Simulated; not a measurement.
Single-point calculation of Ga₅N₆

The run: single-point calculation of Ga₅N₆ (slab, 11 atoms in the cell). Method and program: DFT, r2SCAN, plane waves, PAW, no spin polarisation.

The structure derives from a Materials Project entry. Some settings of this run were made unusual or wrong on purpose.

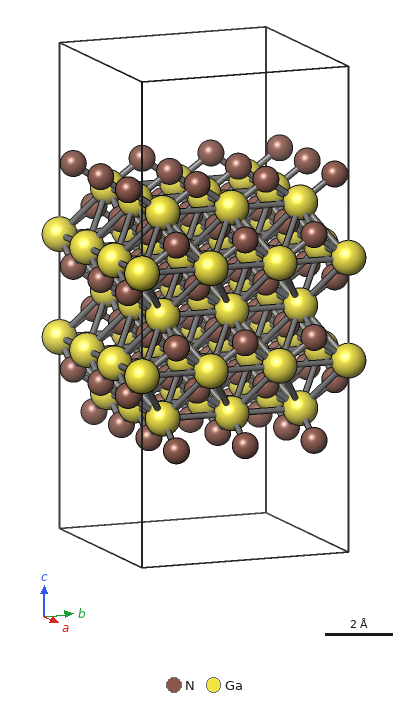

**Figure 1.** The structure as given in the input (ball-and-stick view of the 3 × 3 repeat of the cell, with the vacuum cut short, seen slightly off an axis). Near neighbours in the crystal (not all of them lie inside the picture): N has 2 Ga at 1.36 Å; Ga has 8 Ga at 2.23 Å and 4 N at 1.36 Å; N has 4 Ga at 1.36 Å; Ga has 12 Ga at 2.23 Å and 4 N at 1.36 Å.

What the run reported

| quantity | value |
| --- | --- |
| outcome | converged |
| electrons treated | 95 |
| free energy | −21090.2253 eV |
| Fermi energy | 13.499 eV |
| gap on the k-point mesh | none (metallic) |
| largest force (length of the vector) | 43.103 eV/Å |
| hardware | 1 thread of Intel Xeon @ 2.50GHz (Skylake/Cascade Lake), 189 GiB of memory available, shared host |
| wall time | 3.3 min |
| peak memory | 0.55 GiB |

Diagnosis

This input holds a deliberate fault: a lattice far too small (`crystal.lattice`). The atoms are squeezed together and the pressure is enormous. The run converged all the same; its numbers are those of the faulty input and shouldn't be used.

Input file
```yaml
crystal:
  lattice:
    - [2.22651033, 0.0, 0.0]
    - [0.0, 2.22651033, 0.0]
    - [0.0, 0.0, 18.37190275]
  atoms:
    - { symbol: "N", position: [0.0, 0.5, 0.2857624532] }
    - { symbol: Ga, position: [0.5, 0.5, 0.3286099625] }
    - { symbol: "N", position: [0.5, 0.0, 0.3714574719] }
    - { symbol: Ga, position: [0.0, 0.0, 0.4143049813] }
    - { symbol: "N", position: [0.0, 0.5, 0.4571524906] }
    - { symbol: Ga, position: [0.5, 0.5, 0.5] }
    - { symbol: "N", position: [0.5, 0.0, 0.5428475094] }
    - { symbol: Ga, position: [0.0, 0.0, 0.5856950187] }
    - { symbol: "N", position: [0.0, 0.5, 0.6285425281] }
    - { symbol: Ga, position: [0.5, 0.5, 0.6713900375] }
    - { symbol: "N", position: [0.5, 0.0, 0.7142375468] }
basis:
  ecutwfc: 500
kpoints:
  mp_grid: { grid: [8, 8, 1] }
hamiltonian:
  xc: r2scan
scf:
  occupations: { method: gaussian, width: 0.05 }
  max_iter: 50
output:
  forces: true
  eigenvalues: true
  stress: true
efield:
  axis: 3
  dipole_correction: true
  ramp_width: 0.04
```

Launch command:
```bash
dft run input.yaml --threads 1 --pin off --max-ram 2560MiB --backend cpu --events-out ev --progress --plain --runs-dir out
```

The program's output
```
Engine: dft, x86_64-unknown-linux-gnu
Pseudopotentials: kind: paw
Pseudopotential: N, paw, valence charge 5, recommended cutoff 500 eV (meta_gga), N.paw
Pseudopotential: Ga, paw, valence charge 13, recommended cutoff 500 eV (meta_gga), Ga.paw
Functional definition: r2SCAN
  parameter k0 = 0.174
  parameter k1 = 0.065
  parameter a1 = 4.9479
  exchange = r2scan_x(k0 = k0, k1 = k1, a1 = a1)
  correlation = r2scan_c
Crystal: 11 atoms, lattice volume = 91.076 Å³
Basis set: ecut = 500 eV, 2267 PW (Γ), exchange–correlation on 72×72×540 points (64 copies of the dense FFT grid, shifted against one another)
Bands: 59, of which v1, the nominal top of the filled ones, is band 48 counted from 1 (47 counted from 0)
Symmetry: 4 space group operations
k-points: 25 of 64
Non-local potential: N, projectors of the file, l = 0: 2, l = 1: 2, l = 2: 1
Non-local potential: Ga, projectors of the file, l = 0: 2, l = 1: 2, l = 2: 3, l = 3: 1
PAW form: soft (Blöchl's): semilocal exchange-correlation on the pseudo side does not see the compensation charge
PAW frozen core: N, regenerated for the run's functional (the file was generated under x = pbe(κ = 0.804, μ = 0.2195149727645171), c = pbe(β = 0.06672455060314922))
PAW frozen core: Ga, regenerated for the run's functional (the file was generated under x = pbe(κ = 0.804, μ = 0.2195149727645171), c = pbe(β = 0.06672455060314922))
PAW one-centre angular grid: N, 302 points (default); XC on 160 Gauss nodes
PAW one-centre angular grid: Ga, 590 points (default); XC on 160 Gauss nodes
Initial density: superposition of atomic densities (neutral atoms: chi_scale 0, normalization atom), corrected by the library's trained network
Initial wavefunctions: pseudopotential atomic-orbital guess
Functional: x = r2scan, c = r2scan; τ floored in thin density (d = 2e-4 eV/Å³)
SCF iter   1: F=—  HF=-21097.400576 eV  |F-HF|=—  |Δ(HF+E_count)|=         —  Δρ=1.44e-1  dr2=1.30e2  dr2_τ=9.21e0  ethr=1.77e-3  p=0.000 e·Å  D=2.85e-13 V/Å  ΔV_dip=-0.00 eV  dr2_dipole=6.93e-6  V_vac-E_F(+/−)=3.15/3.15 eV  ⟨swp⟩=15.8  Hψ=12038  notcnv=0  defer=54
efield: sawtooth ramp at fractional position 0.9800 (placed from the atoms, in the widest stretch of the axis that holds none; the zero of the levels goes with the place), width 0.0400; the density the first Hamiltonian is built on has a dipole p = 0.000 e·Å; the dipole correction subtracts the counter field D = 2.85e-13 V/Å, which shifts the + side's vacuum level by -0.00 eV against the − side's; the planar-averaged density in the ramp window peaks in size at 1.1e-3 e/Å³
preconditioner: auto → LDOS  [insulator: Δε(μ)=0.061 eV  Ē_g=24.540 eV  σ=0.050 eV  W_gap=0.58  n_scr=16 (ndim 8)  ℏωp=37.9 eV  f_vac=0.447  D(μ)=3.14/eV (n_scr^D=14)  ε∞_Penn≈3.4  β→1.0]
SCF iter   2: F=—  HF=-21107.713390 eV  |F-HF|=—  |Δ(HF+E_count)|=    1.03e1  Δρ=2.06e-1  dr2=2.42e2  dr2_τ=8.06e0  ethr=1.77e-3  p=0.004 e·Å  D=7.03e-3 V/Å  ΔV_dip=-0.13 eV  dr2_dipole=1.87e-1  V_vac-E_F(+/−)=12.87/13.00 eV  ⟨swp⟩=13.0  Hψ=8845  notcnv=0  defer=153
SCF iter   3: F=—  HF=-21092.728461 eV  |F-HF|=—  |Δ(HF+E_count)|=    1.50e1  Δρ=7.13e-2  dr2=1.52e1  dr2_τ=1.24e-1  ethr=1.77e-3  p=-0.005 e·Å  D=-9.89e-3 V/Å  ΔV_dip=0.18 eV  dr2_dipole=2.63e-1  V_vac-E_F(+/−)=9.50/9.31 eV  ⟨swp⟩=10.4  Hψ=6103  notcnv=0  defer=138
SCF iter   4: F=—  HF=-21090.969923 eV  |F-HF|=—  |Δ(HF+E_count)|=    1.76e0  Δρ=3.10e-2  dr2=4.71e0  dr2_τ=7.40e-2  ethr=1.77e-3  p=-0.003 e·Å  D=-6.71e-3 V/Å  ΔV_dip=0.12 eV  dr2_dipole=4.81e-3  V_vac-E_F(+/−)=8.58/8.45 eV  ⟨swp⟩=8.4  Hψ=4680  notcnv=0  defer=169
SCF iter   5: F=—  HF=-21090.444060 eV  |F-HF|=—  |Δ(HF+E_count)|=   5.26e-1  Δρ=1.76e-2  dr2=1.72e0  dr2_τ=2.17e-2  ethr=1.77e-3  p=-0.003 e·Å  D=-5.34e-3 V/Å  ΔV_dip=0.10 eV  dr2_dipole=1.70e-3  V_vac-E_F(+/−)=8.18/8.08 eV  ⟨swp⟩=7.1  Hψ=2781  notcnv=0  defer=163
SCF iter   6: F=—  HF=-21090.242858 eV  |F-HF|=—  |Δ(HF+E_count)|=   2.01e-1  Δρ=7.21e-3  dr2=3.02e-1  dr2_τ=3.14e-3  ethr=1.77e-3  p=-0.001 e·Å  D=-2.34e-3 V/Å  ΔV_dip=0.04 eV  dr2_dipole=3.88e-4  V_vac-E_F(+/−)=7.81/7.77 eV  ⟨swp⟩=5.4  Hψ=2177  notcnv=0  defer=153
SCF iter   7: F=—  HF=-21090.225931 eV  |F-HF|=—  |Δ(HF+E_count)|=   1.69e-2  Δρ=2.50e-3  dr2=4.15e-3  dr2_τ=4.20e-4  ethr=3.18e-4  p=-0.000 e·Å  D=-7.89e-4 V/Å  ΔV_dip=0.01 eV  dr2_dipole=4.29e-4  V_vac-E_F(+/−)=7.68/7.66 eV  ⟨swp⟩=8.4  Hψ=3848  notcnv=0  defer=150
SCF iter   8: F=—  HF=-21090.225538 eV  |F-HF|=—  |Δ(HF+E_count)|=   3.93e-4  Δρ=6.72e-4  dr2=1.01e-3  dr2_τ=2.83e-5  ethr=4.36e-6  p=-0.000 e·Å  D=-5.54e-4 V/Å  ΔV_dip=0.01 eV  dr2_dipole=7.80e-5  V_vac-E_F(+/−)=7.71/7.70 eV  ⟨swp⟩=4.8  Hψ=4687  notcnv=0  defer=147
SCF iter   9: F=—  HF=-21090.225505 eV  |F-HF|=—  |Δ(HF+E_count)|=   3.27e-5  Δρ=4.54e-4  dr2=1.14e-3  dr2_τ=1.22e-5  ethr=1.06e-6  p=-0.000 e·Å  D=-2.74e-4 V/Å  ΔV_dip=0.01 eV  dr2_dipole=1.31e-7  V_vac-E_F(+/−)=7.72/7.71 eV  ⟨swp⟩=3.4  Hψ=3538  notcnv=0  defer=147
SCF iter  10: F=—  HF=-21090.225347 eV  |F-HF|=—  |Δ(HF+E_count)|=   1.59e-4  Δρ=1.46e-4  dr2=8.88e-5  dr2_τ=1.04e-6  ethr=1.06e-6  p=-0.000 e·Å  D=-1.56e-4 V/Å  ΔV_dip=0.00 eV  dr2_dipole=2.51e-6  V_vac-E_F(+/−)=7.71/7.71 eV  ⟨swp⟩=2.4  Hψ=1867  notcnv=0  defer=147
SCF iter  11: F=—  HF=-21090.225352 eV  |F-HF|=—  |Δ(HF+E_count)|=   5.33e-6  Δρ=7.97e-5  dr2=1.17e-5  dr2_τ=4.42e-7  ethr=9.35e-8  p=-0.000 e·Å  D=-4.19e-5 V/Å  ΔV_dip=0.00 eV  dr2_dipole=1.54e-8  V_vac-E_F(+/−)=7.71/7.71 eV  ⟨swp⟩=3.3  Hψ=3629  notcnv=0  defer=147
SCF iter  12: F=—  HF=-21090.225349 eV  |F-HF|=—  |Δ(HF+E_count)|=   2.54e-6  Δρ=2.31e-5  dr2=7.00e-7  dr2_τ=1.53e-8  ethr=1.23e-8  p=-0.000 e·Å  D=-2.44e-5 V/Å  ΔV_dip=0.00 eV  dr2_dipole=1.36e-7  V_vac-E_F(+/−)=7.71/7.71 eV  ⟨swp⟩=3.6  Hψ=3463  notcnv=0  defer=147
iter 13 met the thresholds in force, and the SCF goes on: an eigenvalue changes by 16.55 meV, over its tolerance of 10.00 meV (output.eigenvalues, Limitations)
SCF iter  13: F=-21090.225349 eV  HF=-21090.225349 eV  |F-HF|=6.24e-8  |Δ(HF+E_count)|=   1.72e-9  Δρ=6.52e-6  dr2=6.83e-8  dr2_τ=2.58e-9  ethr=1.05e-10  p=-0.000 e·Å  D=-1.02e-5 V/Å  ΔV_dip=0.00 eV  dr2_dipole=4.72e-8  V_vac-E_F(+/−)=7.71/7.71 eV  ⟨swp⟩=47.2  Hψ=23201  notcnv=0
iter 14 met the thresholds in force, and the SCF goes on: an eigenvalue changes by 10.31 meV, over its tolerance of 10.00 meV (output.eigenvalues, Limitations)
SCF iter  14: F=-21090.225349 eV  HF=-21090.225349 eV  |F-HF|=8.32e-9  |Δ(HF+E_count)|=   4.07e-8  Δρ=3.59e-6  dr2=2.18e-8  dr2_τ=8.62e-10  ethr=7.19e-11  p=-0.000 e·Å  D=-3.52e-6 V/Å  ΔV_dip=0.00 eV  dr2_dipole=2.00e-9  V_vac-E_F(+/−)=7.71/7.71 eV  ⟨swp⟩=13.3  Hψ=11183  notcnv=0
Mixer restart at iter 14: flushing history
SCF iter  15: F=-21090.225275 eV  HF=-21090.225350 eV  |F-HF|=7.48e-5  |Δ(HF+E_count)|=   7.78e-7  Δρ=5.45e-5  dr2=4.27e-5  dr2_τ=2.49e-7  ethr=2.30e-11  p=-0.000 e·Å  D=-9.27e-5 V/Å  ΔV_dip=0.00 eV  dr2_dipole=3.23e-5  V_vac-E_F(+/−)=7.71/7.71 eV  ⟨swp⟩=6.1  Hψ=5032  notcnv=0  κ⁻¹=1.0e0(r=1)
SCF iter  16: F=-21090.225347 eV  HF=-21090.225350 eV  |F-HF|=2.39e-6  |Δ(HF+E_count)|=   6.78e-7  Δρ=1.31e-5  dr2=1.53e-6  dr2_τ=1.42e-8  ethr=2.30e-11  p=0.000 e·Å  D=2.68e-5 V/Å  ΔV_dip=-0.00 eV  dr2_dipole=8.77e-7  V_vac-E_F(+/−)=7.71/7.71 eV  ⟨swp⟩=4.4  Hψ=3811  notcnv=0  κ⁻¹=2.3e-3(r=2)
SCF iter  17: F=-21090.225349 eV  HF=-21090.225349 eV  |F-HF|=1.08e-8  |Δ(HF+E_count)|=   8.35e-8  Δρ=2.24e-6  dr2=8.64e-9  dr2_τ=2.52e-10  ethr=2.30e-11  p=0.000 e·Å  D=4.37e-6 V/Å  ΔV_dip=-0.00 eV  dr2_dipole=2.57e-9  V_vac-E_F(+/−)=7.71/7.71 eV  ⟨swp⟩=14.0  Hψ=11672  notcnv=0
SCF 1 converged in 17 iterations: F = -21090.225349 eV  dr2 = 8.64e-9
  greatest PAW one-centre occupation: 1.002 electrons in one spin orbital (limit 2), on the Ga atom at site 5 (counted from 0), in its partial waves of l = 2
SCF converged after 17 iterations
an eigenvalue changed by more than its tolerance at an iteration that met the thresholds in force, so the SCF went on 2 times, its first undamped step at iteration 14: the last check found none over its tolerance
Free energy (F): -21090.225349 eV
Harris-Foulkes:  -21090.225349 eV  (|F-HF|=1.08e-8)
Internal energy: -21090.223939 eV  (E = F + TS)
E sigma→0 (E₀):  -21090.224644 eV
Entropy (-TS):   -0.001410 eV (-0.128 meV/atom)
Fermi energy:    13.499164 eV
Dipole field:    D = -0.000097 V/Å  (p = -0.000049 e·Å, saw-weighted, corrected)
Work function:   Φ+ = 7.7077 eV   Φ− = 7.7059 eV
Levels:          The Fermi level and band energies are counted from a zero that moves with the ramp; work functions are not
--- Per-component energies (eV) ---
  E_band       = -314.826058
  E_kinetic    = 1732.198952
  E_local      = -155903.505356  (includes V_loc(G=0)·N_el)
  E_nonlocal   = 2576.685230
  E_hartree    = 77203.034744
  E_xc         = -784.938199
  E_vxc        = -968.250373  (∫ρ·V_xc dr)
  E_paw        = -10802.150324  (= ΣΔE_a)
  E_vpaw       = -2212.040187  (= ΣTr[D̂ρ^β])
  E_aug_tail   = -0.000023  (compensation charges beyond the density's cutoff)
  E_vtau       = 54.035185  (kinetic-family band-sum trace: ∫τ·v_τ [+ j·A + Jᵃ·Aᵃ] dr)
  E_efield     = 0.000000  (sawtooth field / dipole correction)
  E_vefield    = 0.000000  (∫n·V_field dr)
  E_ewald      = 64891.893773
  E_core_change = -3.442737  (= ΣΔE_core)
  E_smearing   = -0.001410  (= −TS)
  E_closure    = -0.000000  (closes the sum)
  Σ components = -21090.225349   (vs F -21090.225349, Δ=0.00e0)
--- Forces (eV/Å), atoms counted from 1 ---
  atom   1  N      0.00000000     0.00000000   -43.10319744
  atom   2  Ga     0.00000000     0.00000000   -15.06850236
  atom   3  N      0.00000000     0.00000000     0.69076747
  atom   4  Ga     0.00000000     0.00000000    -1.28045173
  atom   5  N      0.00000000     0.00000000     0.05412946
  atom   6  Ga     0.00000000     0.00000000    -0.00001482
  atom   7  N      0.00000000     0.00000000    -0.05422750
  atom   8  Ga     0.00000000     0.00000000     1.28049098
  atom   9  N      0.00000000     0.00000000    -0.69070866
  atom  10  Ga     0.00000000     0.00000000    15.06855030
  atom  11  N      0.00000000     0.00000000    43.10317537
  max |Σ_I F_I| component: 1.11e-5 eV/Å
--- Stress (GPa, compression-positive) ---
      793.053622       0.000000       0.000000
        0.000000     793.053382       0.000000
        0.000000       0.000000     765.029542
  P = ⅓ Tr σ = 783.7122 GPa (7837.122 kbar)
--- Band table (eV; the first three rows and the last of 25) ---
  k-point 0: bands = ["-20.0093", "-18.3329", "-16.3627", "-14.9932", "-12.2817", "-12.1805", "-12.0514", "-11.4486", "-10.6072", "-10.6071", "-10.5457", "-10.4685", "-9.6905", "-9.6905", "-8.5647", "-8.5647", "-7.3838", "-7.2884", "-7.2884", "-7.1879", "-6.8998", "-6.6968", "-6.6968", "-6.5085", "-6.3875", "-6.2584", "-6.1762", "-5.0236", "-5.0219", "-4.3443", "-3.4997", "3.3904", "4.0037", "4.0037", "6.3978", "6.3979", "6.7313", "9.0967", "9.0967", "9.5082", "11.6468", "11.6898", "11.6898", "13.3700", "13.7982", "14.7070", "14.7070", "15.3675", "15.3676", "18.1376", "19.6833", "20.9729", "21.0516", "21.5757", "22.1075", "23.7484", "24.7620", "25.9532", "26.4001"]
  k-point 1: bands = ["-19.6096", "-17.9901", "-16.1334", "-14.9314", "-12.0256", "-11.9421", "-11.7681", "-11.2929", "-10.7782", "-10.5139", "-10.3301", "-10.2877", "-9.7727", "-9.6878", "-8.8575", "-8.6776", "-7.5708", "-7.5269", "-7.2464", "-7.1150", "-6.9556", "-6.8075", "-6.7827", "-6.4714", "-6.2328", "-6.2098", "-5.8575", "-5.1939", "-5.1320", "-3.8674", "-2.7798", "2.0569", "3.7739", "4.5847", "4.6650", "6.6206", "6.8193", "7.6090", "9.2214", "9.3555", "10.3130", "11.5166", "11.7600", "12.7225", "13.3105", "14.0914", "14.3969", "14.7984", "15.2779", "18.8730", "20.4498", "21.4677", "21.6791", "22.1680", "22.6822", "24.1274", "25.8152", "26.5807", "26.7676"]
  k-point 2: bands = ["-18.5081", "-17.1082", "-15.6432", "-14.8683", "-11.6650", "-11.3267", "-10.9183", "-10.8590", "-10.7613", "-10.2750", "-10.0294", "-9.8719", "-9.8381", "-9.7039", "-9.1124", "-8.9408", "-8.1279", "-7.9490", "-7.1586", "-7.0811", "-6.9470", "-6.8915", "-6.4418", "-6.3557", "-6.1788", "-5.9507", "-5.5570", "-5.3616", "-5.2155", "-2.7991", "-1.2843", "-0.7914", "1.2010", "3.5151", "4.1658", "6.0826", "6.1410", "7.3237", "7.9027", "8.9588", "9.8523", "9.9646", "11.2036", "11.7775", "12.0997", "12.7591", "13.5230", "14.9754", "15.0397", "19.9196", "21.5467", "22.7757", "22.9125", "23.4137", "23.8763", "25.1958", "26.9990", "27.2098", "27.4846"]
  k-point 24: bands = ["-14.6746", "-14.6746", "-14.0096", "-14.0095", "-12.1738", "-12.1649", "-11.4764", "-9.9243", "-9.6505", "-9.4681", "-9.4681", "-8.2511", "-8.2511", "-7.3067", "-7.2095", "-7.1876", "-7.0382", "-7.0382", "-6.6861", "-6.4055", "-6.0646", "-5.6361", "-5.6139", "-5.5398", "-5.4349", "-4.0173", "-4.0173", "-2.1291", "-2.1291", "0.1045", "0.1045", "0.2925", "0.3603", "1.0603", "1.8024", "1.8088", "1.8088", "1.9626", "2.8954", "2.8954", "2.9602", "3.3472", "3.4812", "6.5076", "6.5345", "8.5327", "8.5401", "10.9434", "10.9434", "18.7861", "18.7861", "21.2051", "21.2051", "24.0745", "24.0745", "25.6553", "25.8416", "27.9771", "29.3379"]
```
